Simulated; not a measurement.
Cell and atoms:

```cif
data_structure
_symmetry_space_group_name_H-M 'P 1'
_symmetry_Int_Tables_number 1
_cell_length_a 3.8712
_cell_length_b 3.8712
_cell_length_c 13.4726
_cell_angle_alpha 90.000
_cell_angle_beta 90.000
_cell_angle_gamma 90.000
_cell_volume 201.91
loop_
_atom_site_label
_atom_site_type_symbol
_atom_site_fract_x
_atom_site_fract_y
_atom_site_fract_z
_atom_site_occupancy
Y1 Y 0.50000 0.50000 0.16842 1
Y2 Y 0.00000 0.00000 0.33158 1
Bi1 Bi 0.00000 0.00000 0.00000 1
O1 O 0.00000 0.50000 0.25000 1
O2 O 0.50000 0.00000 0.25000 1
Y3 Y 0.00000 0.00000 0.66842 1
Y4 Y 0.50000 0.50000 0.83158 1
Bi2 Bi 0.50000 0.50000 0.50000 1
O3 O 0.50000 0.00000 0.75000 1
O4 O 0.00000 0.50000 0.75000 1
```

Characterise the structure given above.

Answer. The stoichiometry is Y2BiO2. The symmetry is that of I4/mmm (No. 139), on a body-centred tetragonal lattice. This arrangement goes by the name ThCr₂Si₂ type. With Z = 2, the cell contains 4 Y, 2 Bi, 4 O. Bi bonds to eight Y in a distorted cubic arrangement at 3.56 Å. Each O has four Y in a distorted tetrahedral arrangement at 2.23 Å. The bonds build a three-dimensional framework.

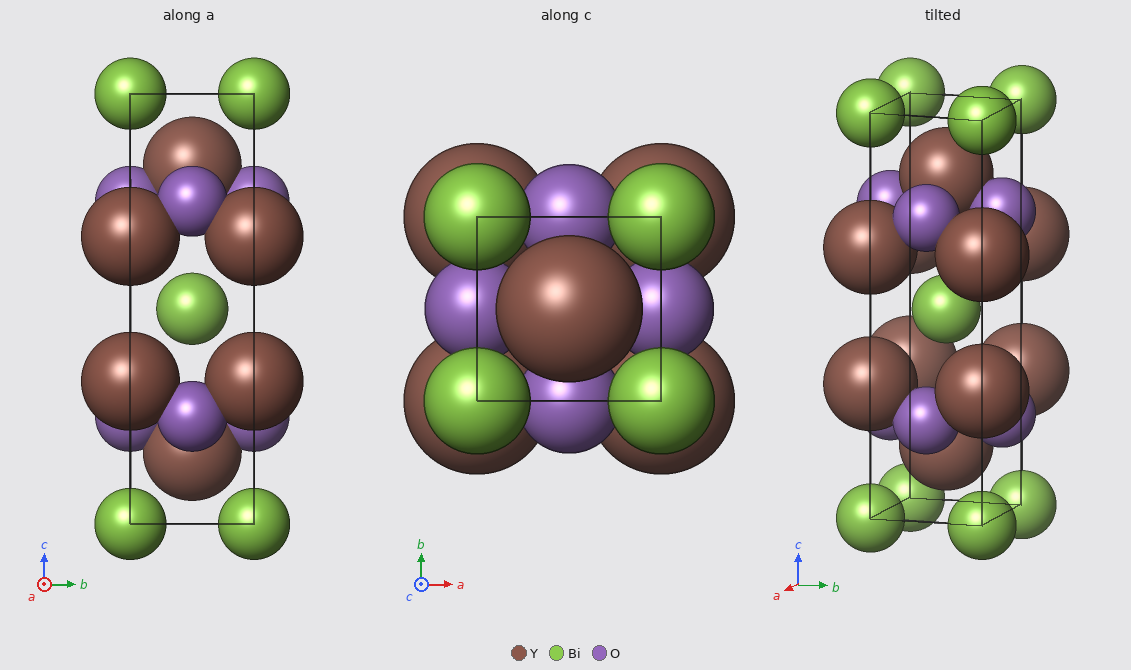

The crystal in a space-filling representation, seen along the a axis, along the c axis and slightly off an axis. The outline marks the conventional unit cell.

The initial geometry was a structure listed in the Materials Project. Earlier steps of the study may have refined or changed the cell and positions. The program was used for an electronic-structure calculation on it.

Time and hardware: the r2SCAN single point behind this (5 atoms in its input) took 8.9 s (wall time) on one thread (processor not recorded). The program was a development build.
